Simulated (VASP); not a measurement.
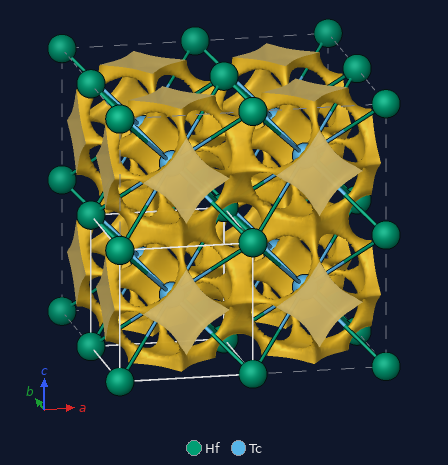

The yellow surface encloses the points that the centre of a probe sphere of radius 0.10 Å can occupy in HfTc (Pm-3m, No. 221), computed on a grid of about 0.14 Å (2×2×2 cells shown, view slightly off an axis; pale faces close the region where the box cuts it).

Atoms are hard spheres with metallic radii: Hf 1.59 Å, Tc 1.36 Å.

Source of the atomic positions: an entry of the Crystallography Open Database, as set up for an electronic-structure calculation.

Space group Pm-3m (No. 221). a = 3.270 Å, b = 3.270 Å, c = 3.270 Å, α = 90.00°, β = 90.00°, γ = 90.00°
| atom | site | symmetry | x | y | z |
| --- | --- | --- | --- | --- | --- |
| Hf | 1a | m-3m | 0.0000 | 0.0000 | 0.0000 |
| Tc | 1b | m-3m | 0.5000 | 0.5000 | 0.5000 |

### Do these regions connect?

Where they connect, they form a three-dimensional network.

### What share of the cell can the probe's centre reach?

About 11 % of the volume (3.7 Å³ of 35.0 Å³).

### Give the largest included and the largest free sphere.

The largest sphere that fits anywhere has a diameter of 0.74 Å; the largest that can travel through the crystal, about 0.4 Å.

### How does the connectivity change as the probe shrinks?

Below a radius of about 0.21 Å the space forms a three-dimensional network. These are grid estimates, good to about 0.05 Å.

The PBE single point behind this (2 atoms in its input) needed 17 s of wall time on one MPI rank of AMD EPYC 7R13 (Zen 3). Launch command: `mpirun -np 1 vasp_std > vasp.out`. The host was shared, so the time is rough.
